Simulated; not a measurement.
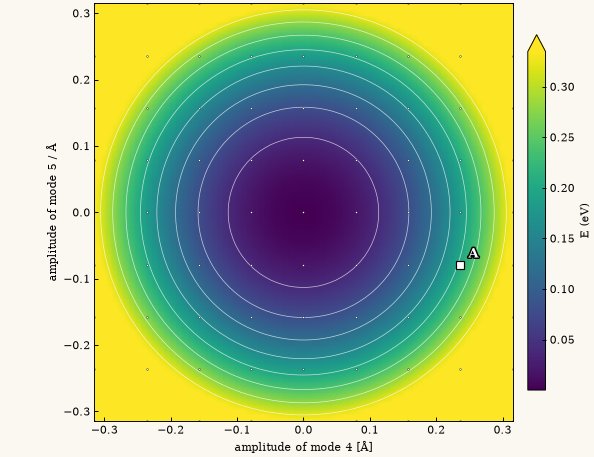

Ge (P6_3/mmc, No. 194; 8 atoms in the cell). 
- The energy is mapped over two normal modes frozen in (zone-centre modes of the 8-atom cell of this scan, which folds in the wave vector (0, 1/2, 0) of the primitive cell).
- First axis: amplitude of mode 4 (53 cm⁻¹), largest displacement. Second axis: amplitude of mode 5 (53 cm⁻¹), largest displacement.
- Nothing is relaxed (the cell and all other modes fixed).
- Grid: 9 × 9 points; 25 points were computed and 56 follow by symmetry.
- Points are written as (first, second).
- All energies are given in eV per cell relative to the lowest grid point.
- 44 points of the grid have a gap on the k-mesh.
- Theory: DFT PBE, scalar-relativistic, plane waves, PAW. Settings: cutoff 420 eV, k-mesh 10×6×6 in the order of the run's cell vectors, gaussian smearing 0.15 eV, no spin polarisation.

The picture shows a smooth colour map with a few white contour lines, dots at the grid points, one colour for all values above the top of the scale, the point A. Between grid points the surface is interpolated.

**Is A at rest? If not, where is it pushed?**

A, at (0.236 Å, −0.079 Å), is not a stationary point. The computed force is 1.7 eV for each Å towards smaller values of the first coordinate and 0.56 eV for each Å towards larger values of the second coordinate.

PAW datasets: the set soft_1.

Run time: a run of the calculation behind this (8 atoms in its input) needed 20 min of wall time on 4 threads of Intel Xeon Platinum 8259CL (Skylake/Cascade Lake). Command: `dft run input.yaml --threads 4 --pin off --max-ram 8192MiB --backend cpu --events-out ev --progress --plain --runs-dir out`. The host was shared with other jobs. The program was a development build.
